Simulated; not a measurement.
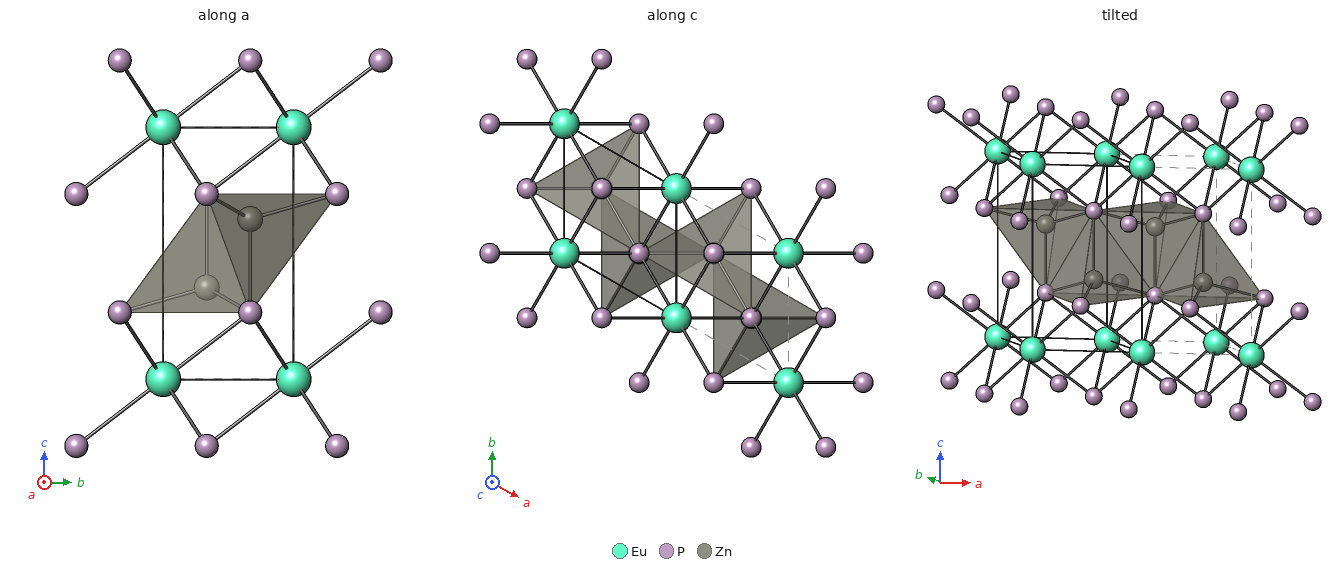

An orthographic polyhedral view of the structure, along the a axis, along the c axis and slightly off an axis. The picture spans 2×1×1 cells, one conventional unit cell being drawn with solid lines. Some neighbours outside the box are added. Cell: a = 4.019 Å, b = 4.019 Å, c = 6.723 Å, α = 90.00°, β = 90.00°, γ = 120.00°.

- The material is EuZn2P2.
- Its lattice is primitive hexagonal, its space group P-3m1 (No. 164).
- It belongs to the family called CaAl₂Si₂ type.
- Atoms per cell: 5 (1 Eu, 2 Zn, 2 P).
- The polyhedra are ZnP4 tetrahedra; they share corners and edges.
- About every Eu there are six P in an octahedral arrangement at about 2.9 Å. P is coordinated by four Zn and three Eu (about 2.4 to 2.5 Å to Zn, 2.9 Å to Eu). Zn bonds to four P in a tetrahedral arrangement at about 2.4 to 2.5 Å.
- The bonds build a three-dimensional framework.

The model was built from a structure listed in the Materials Project. Relaxation method: unnamed code, DFT PBEsol, scalar-relativistic, plane waves, PAW.

Cost: the PBEsol cell relaxation behind this (5 atoms in its input) took 34 s (wall time) on 8 threads of Arm Neoverse V1, with a peak memory of 0.8 GiB. Command: `dft run input.yaml --threads 8 --pin off --max-ram 14336MiB --backend cpu --events-out ev --progress --plain --runs-dir out`. The host was shared, and the program was a development build.
